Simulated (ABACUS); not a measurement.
GaSb: geometry relaxation (part 2 of 2)

GaSb (F-43m, 2 atoms in the cell); Kohn-Sham DFT of a periodic cell, HLE16, unnamed-code NC PBE, no spin polarisation (ABACUS 3.10.1); cutoff 1102.06 eV, 6×6×6 k-mesh, fermi-dirac of 0.05 eV. The structure derives from an entry of the Crystallography Open Database.

Geometry of the input (Å; fractional positions):
```
0.0000  3.0590  3.0590
3.0590  0.0000  3.0590
3.0590  3.0590  0.0000
Sb 0.7500  0.7500  0.7500
Ga 0.0000  0.0000  0.0000
```

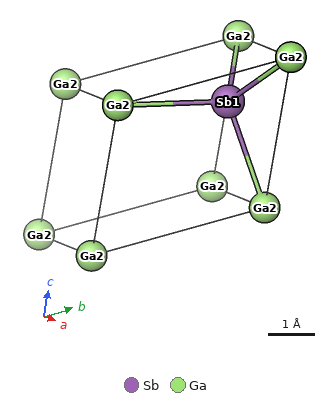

*The geometry at step 1 of the log (ball-and-stick view of the cell of the calculation, seen slightly off an axis; atoms are numbered from 1 in the order of the input).*

### What the program printed, continued
```
----------------------------------------------------------
 E_KohnSham     -366.8018340666      -4990.5949801567
 E_Harris       -366.7257389360      -4989.5596527907
 E_Fermi        0.4591749061         6.2473951015
----------------------------------------------------------

 PW ALGORITHM --------------- ION=   1  ELEC=   4--------------------------------

 Density error is 0.000239079529743
                          Error Threshold = 4.64555243132e-06
----------------------------------------------------------
     Energy           Rydberg                 eV
----------------------------------------------------------
 E_KohnSham     -366.8027885989      -4990.6079672343
 E_Harris       -366.6701448596      -4988.8032565765
 E_Fermi        0.4630956061         6.3007389615
----------------------------------------------------------

 PW ALGORITHM --------------- ION=   1  ELEC=   5--------------------------------

 Density error is 2.58854497717e-05
                          Error Threshold = 8.53855463367e-07
----------------------------------------------------------
     Energy           Rydberg                 eV
----------------------------------------------------------
 E_KohnSham     -366.8030969433      -4990.6121624756
 E_Harris       -366.7508461184      -4989.9012535308
 E_Fermi        0.4665530964         6.3477805300
----------------------------------------------------------

 PW ALGORITHM --------------- ION=   1  ELEC=   6--------------------------------

 Density error is 3.73964540208e-06
                          Error Threshold = 9.24480348988e-08
----------------------------------------------------------
     Energy           Rydberg                 eV
----------------------------------------------------------
 E_KohnSham     -366.8031514109      -4990.6129035455
 E_Harris       -366.8009028055      -4990.5823096993
 E_Fermi        0.4675538750         6.3613968219
----------------------------------------------------------

 PW ALGORITHM --------------- ION=   1  ELEC=   7--------------------------------

 Density error is 1.05211743192e-07
                          Error Threshold = 1.3355876436e-08
----------------------------------------------------------
     Energy           Rydberg                 eV
----------------------------------------------------------
 E_KohnSham     -366.8031684382      -4990.6131352133
 E_Harris       -366.8029553495      -4990.6102359924
 E_Fermi        0.4679563081         6.3668722048
----------------------------------------------------------

 PW ALGORITHM --------------- ION=   1  ELEC=   8--------------------------------

 Density error is 6.06539911081e-09
                          Error Threshold = 3.75756225685e-10
----------------------------------------------------------
     Energy           Rydberg                 eV
----------------------------------------------------------
 E_KohnSham     -366.8031686906      -4990.6131386473
 E_KS(sigma->0) -366.8031634158      -4990.6130668804
 E_Harris       -366.8028411884      -4990.6086827511
 E_band         -27.3625573788       -372.2866922029
 E_one_elec     -173.2573920037      -2357.2877518696
 E_Hartree      109.3207788882       1487.3855026778
 E_xc           -119.5668692580      -1626.7907139299
 E_Ewald        -183.2996757676      -2493.9200319918
 E_entropy(-TS) -0.0000105495        -0.0001435338
 E_descf        0.0000000000         0.0000000000
 E_exx          0.0000000000         0.0000000000
 E_Fermi        0.4679479779         6.3667588671
----------------------------------------------------------

 charge density convergence is achieved
 final etot is -4990.6131386 eV
 EFERMI = 6.3667588671 eV

 STATE ENERGY(eV) AND OCCUPATIONS    NSPIN == 1
[... levels at 4 further k points ...]

------------------------------------------------------------------------------------------
 TOTAL-FORCE (eV/Angstrom)
------------------------------------------------------------------------------------------
                       Sb1         0.0000000000         0.0000000000         0.0000000000
                       Ga1         0.0000000000         0.0000000000         0.0000000000
------------------------------------------------------------------------------------------

----------------------------------------------------------------
 TOTAL-STRESS (KBAR)
----------------------------------------------------------------
       -43.4977368404        -0.0000000000         0.0000000000
        -0.0000000000       -43.4977368404         0.0000000000
        -0.0000000000         0.0000000000       -43.4977368404
----------------------------------------------------------------
 TOTAL-PRESSURE: -43.497737 KBAR

 Largest gradient in force is 0.000000 eV/A.
 Threshold is 0.005000 eV/A.

 Largest gradient in stress is 43.497737 kbar.
 Threshold is 1.000000 kbar.

 Relaxation is not converged yet!
CARTESIAN COORDINATES ( UNIT =       1.889726124600 Bohr ).
    atom                   x                   y                   z     mag                  vx                  vy                  vz
tauc_Sb1            4.4102066466        4.4102066466        4.4102066466  0.0000        0.0000000000        0.0000000000        0.0000000000
tauc_Ga1            0.0000000000        0.0000000000        0.0000000000  0.0000        0.0000000000        0.0000000000        0.0000000000

                          Volume (Bohr^3) = 343.028053
                             Volume (A^3) = 50.831452

 Lattice vectors: (Cartesian coordinate: in unit of a_0)
            +0.000000           +2.940138           +2.940138
            +2.940138           +0.000000           +2.940138
            +2.940138           +2.940138           +0.000000
 Reciprocal vectors: (Cartesian coordinate: in unit of 2 pi/a_0)
            -0.170060           +0.170060           +0.170060
            +0.170060           -0.170060           +0.170060
            +0.170060           +0.170060           -0.170060

 -------------------------------------------
 STEP OF RELAXATION : 2
 -------------------------------------------

[... set-up of the moved cell ...]

 PW ALGORITHM --------------- ION=   2  ELEC=   1--------------------------------
 Notice: Threshold on eigenvalues was too large.
 hsover_error=0.280000 > DRHO=0.000977
 Origin diag ethr = 0.010000
 New diag ethr = 0.000003

 Density error is 0.001243605093
                          Error Threshold = 0.000003488973
----------------------------------------------------------
     Energy           Rydberg                 eV
----------------------------------------------------------
 E_KohnSham     -366.8071418348      -4990.6671960476
 E_Harris       -366.8161278481      -4990.7894570311
 E_Fermi        0.6092101288         8.2887290306
----------------------------------------------------------

[... 5 further cycles ...]
 PW ALGORITHM --------------- ION=   2  ELEC=   7--------------------------------

 Density error is 0.000000000575
                          Error Threshold = 0.000000000074
----------------------------------------------------------
     Energy           Rydberg                 eV
----------------------------------------------------------
 E_KohnSham     -366.8074135751      -4990.6708932645
 E_KS(sigma->0) -366.8074135711      -4990.6708932101
 E_Harris       -366.8073230361      -4990.6696614181
 E_band         -24.6272428023       -335.0708281411
 E_one_elec     -161.1256572025      -2192.2270319494
 E_Hartree      104.7186125707       1424.7698176156
 E_xc           -119.6903569892      -1628.4708507071
 E_Ewald        -190.7100119461      -2594.7428281149
 E_entropy(-TS) -0.0000000080        -0.0000001088
 E_descf        0.0000000000         0.0000000000
 E_exx          0.0000000000         0.0000000000
 E_Fermi        0.6118556004         8.3247225192
----------------------------------------------------------

 charge density convergence is achieved
 final etot is -4990.67089326446 eV
 EFERMI = 8.32472251918 eV

 STATE ENERGY(eV) AND OCCUPATIONS    NSPIN == 1
[... levels at 4 further k points ...]

------------------------------------------------------------------------------------------
 TOTAL-FORCE (eV/Angstrom)
------------------------------------------------------------------------------------------
                       Sb1         0.0000000000         0.0000000000         0.0000000000
                       Ga1         0.0000000000         0.0000000000         0.0000000000
------------------------------------------------------------------------------------------

----------------------------------------------------------------
 TOTAL-STRESS (KBAR)
----------------------------------------------------------------
        21.9610940666        -0.0000000000        -0.0000000000
        -0.0000000000        21.9610940666         0.0000000000
        -0.0000000000         0.0000000000        21.9610940666
----------------------------------------------------------------
 TOTAL-PRESSURE: 21.961094 KBAR

 Largest gradient in force is 0.000000 eV/A.
 Threshold is 0.005000 eV/A.

 Largest gradient in stress is 21.961094 kbar.
 Threshold is 1.000000 kbar.

 Relaxation is not converged yet!
CARTESIAN COORDINATES ( UNIT =       1.889726124600 Bohr ).
    atom                   x                   y                   z     mag                  vx                  vy                  vz
tauc_Sb1            4.4590860735        4.4590860735        4.4590860735  0.0000        0.0000000000        0.0000000000        0.0000000000
tauc_Ga1            0.0000000000        0.0000000000        0.0000000000  0.0000        0.0000000000        0.0000000000        0.0000000000

                          Volume (Bohr^3) = 354.560529
                             Volume (A^3) = 52.540387

 Lattice vectors: (Cartesian coordinate: in unit of a_0)
            +0.000000           +2.972724           +2.972724
            +2.972724           +0.000000           +2.972724
            +2.972724           +2.972724           +0.000000
 Reciprocal vectors: (Cartesian coordinate: in unit of 2 pi/a_0)
            -0.168196           +0.168196           +0.168196
            +0.168196           -0.168196           +0.168196
            +0.168196           +0.168196           -0.168196

 -------------------------------------------
 STEP OF RELAXATION : 3
 -------------------------------------------

[... set-up of the moved cell ...]

 PW ALGORITHM --------------- ION=   3  ELEC=   1--------------------------------
 Notice: Threshold on eigenvalues was too large.
 hsover_error=0.280000 > DRHO=0.001606
 Origin diag ethr = 0.010000
 New diag ethr = 0.000006

 Density error is 0.002010551008
                          Error Threshold = 0.000005735291
----------------------------------------------------------
     Energy           Rydberg                 eV
----------------------------------------------------------
 E_KohnSham     -366.8078427372      -4990.6767323140
 E_Harris       -366.7923566210      -4990.4660328943
 E_Fermi        0.5758060699         7.8342434933
----------------------------------------------------------

[... 5 further cycles ...]
 PW ALGORITHM --------------- ION=   3  ELEC=   7--------------------------------

 Density error is 0.000000001885
                          Error Threshold = 0.000000000127
----------------------------------------------------------
     Energy           Rydberg                 eV
----------------------------------------------------------
 E_KohnSham     -366.8082496777      -4990.6822690229
 E_KS(sigma->0) -366.8082496599      -4990.6822687817
 E_Harris       -366.8082663514      -4990.6824958806
 E_band         -25.4134200901       -345.7673188935
 E_one_elec     -164.5379100229      -2238.6531133234
 E_Hartree      106.0038063585       1442.2557761649
 E_xc           -119.6546512216      -1627.9850488158
 E_Ewald        -188.6194947562      -2566.2998825661
 E_entropy(-TS) -0.0000000355        -0.0000004825
 E_descf        0.0000000000         0.0000000000
 E_exx          0.0000000000         0.0000000000
 E_Fermi        0.5725684737         7.7901937374
----------------------------------------------------------

 charge density convergence is achieved
 final etot is -4990.68226902294 eV
 EFERMI = 7.79019373737 eV

 STATE ENERGY(eV) AND OCCUPATIONS    NSPIN == 1
 1/4 kpoint (Cartesian) = 0.00000 0.00000 0.00000 (4693 pws)
       1     -24.949178       0.009259
       2     -24.949178       0.009259
       3     -24.949178       0.009259
       4     -24.931698       0.009259
       5     -24.931698       0.009259
       6     -11.468660       0.009259
       7     -11.468660       0.009259
       8     -11.468660       0.009259
       9     -11.433841       0.009259
      10     -11.433841       0.009259
      11      -4.565018       0.009259
      12       7.233404       0.009259
      13       7.233404       0.009259
      14       7.233404       0.009259
      15       8.298790       0.000000
      16      10.465214       0.000000
      17      10.465214       0.000000
      18      10.465214       0.000000

 2/4 kpoint (Cartesian) = 0.02803 0.02803 0.02803 (4768 pws)
       1     -24.948987       0.074074
       2     -24.948542       0.074074
       3     -24.948542       0.074074
       4     -24.931533       0.074074
       5     -24.931533       0.074074
       6     -11.471434       0.074074
       7     -11.466587       0.074074
       8     -11.466587       0.074074
       9     -11.434097       0.074074
      10     -11.434097       0.074074
      11      -4.276692       0.074074
      12       4.736025       0.074074
      13       6.840831       0.074074
      14       6.840831       0.074074
      15       9.016139       0.000000
      16      11.018272       0.000000
      17      11.018272       0.000000
      18      11.997749       0.000000

 3/4 kpoint (Cartesian) = 0.05607 0.05607 0.05607 (4729 pws)
       1     -24.948605       0.074074
       2     -24.947370       0.074074
       3     -24.947370       0.074074
       4     -24.931093       0.074074
       5     -24.931093       0.074074
       6     -11.477010       0.074074
       7     -11.462811       0.074074
       8     -11.462811       0.074074
       9     -11.434228       0.074074
      10     -11.434228       0.074074
      11      -3.513028       0.074074
      12       2.154882       0.074074
      13       6.291363       0.074074
      14       6.291363       0.074074
      15       8.646088       0.000000
      16      11.525119       0.000000
      17      11.525119       0.000000
      18      14.908333       0.000000

 4/4 kpoint (Cartesian) = 0.08410 0.08410 0.08410 (4766 pws)
       1     -24.948418       0.037037
       2     -24.946841       0.037037
       3     -24.946841       0.037037
       4     -24.930817       0.037037
       5     -24.930817       0.037037
       6     -11.479814       0.037037
       7     -11.461167       0.037037
       8     -11.461167       0.037037
       9     -11.434051       0.037037
      10     -11.434051       0.037037
      11      -2.924672       0.037037
      12       0.934983       0.037037
      13       6.076964       0.037037
      14       6.076964       0.037037
      15       8.466822       0.000000
      16      11.532640       0.000000
      17      11.532640       0.000000
      18      15.402120       0.000000

------------------------------------------------------------------------------------------
 TOTAL-FORCE (eV/Angstrom)
------------------------------------------------------------------------------------------
                       Sb1         0.0000000000         0.0000000000         0.0000000000
                       Ga1         0.0000000000         0.0000000000         0.0000000000
------------------------------------------------------------------------------------------

----------------------------------------------------------------
 TOTAL-STRESS (KBAR)
----------------------------------------------------------------
         0.0812285179         0.0000000000         0.0000000000
         0.0000000000         0.0812285179        -0.0000000000
         0.0000000000        -0.0000000000         0.0812285179
----------------------------------------------------------------
 TOTAL-PRESSURE: 0.081229 KBAR

 Largest gradient in force is 0.000000 eV/A.
 Threshold is 0.005000 eV/A.

 Largest gradient in stress is 0.081229 kbar.
 Threshold is 1.000000 kbar.

 Relaxation is converged!

 --------------------------------------------
 !FINAL_ETOT_IS -4990.6822690229364525 eV
 --------------------------------------------
```

### Trajectory as extended XYZ (Å, eV, eV/Å), 3 frames, from step=0 to step=2
```
2
Lattice="0.0000 3.0590 3.0590 3.0590 0.0000 3.0590 3.0590 3.0590 0.0000" Properties=species:S:1:pos:R:3:forces:R:3 step=0 energy=-4990.61314 pressure_GPa=-4.35
Sb    4.5885    4.5885    4.5885    0.0000   0.0000   0.0000
Ga    0.0000    0.0000    0.0000    0.0000   0.0000   0.0000
2
Lattice="0.0000 2.9401 2.9401 2.9401 0.0000 2.9401 2.9401 2.9401 0.0000" Properties=species:S:1:pos:R:3:forces:R:3 step=1 energy=-4990.67089 pressure_GPa=2.20
Sb    4.4102    4.4102    4.4102    0.0000   0.0000   0.0000
Ga    0.0000    0.0000    0.0000    0.0000   0.0000   0.0000
2
Lattice="0.0000 2.9727 2.9727 2.9727 0.0000 2.9727 2.9727 2.9727 0.0000" Properties=species:S:1:pos:R:3:forces:R:3 step=2 energy=-4990.68227 pressure_GPa=0.01
Sb    4.4591    4.4591    4.4591    0.0000   0.0000   0.0000
Ga    0.0000    0.0000    0.0000    0.0000   0.0000   0.0000
```

### Summary

```json
{"quantity": "outcome", "value": "converged"}
{"quantity": "space group (tolerance 0.01 Å)", "value": "F-43m (216)"}
{"quantity": "electrons treated", "value": "28"}
{"quantity": "free energy", "value": "−4990.6823 eV"}
{"quantity": "Fermi energy", "value": "7.790 eV"}
{"quantity": "gap on the k-point mesh", "value": "1.07 eV"}
{"quantity": "pressure", "value": "0.01 GPa"}
{"quantity": "final volume", "value": "52.54 Å³"}
{"quantity": "largest force (length of the vector) at the end", "value": "under 0.001 eV/Å"}
{"quantity": "final cell", "value": "a = 4.204 Å, b = 4.204 Å, c = 4.204 Å, α = 60.00°, β = 60.00°, γ = 60.00°"}
{"quantity": "hardware", "value": "4 threads of Intel Xeon (Granite Rapids), 16 GiB of memory available, shared host"}
```
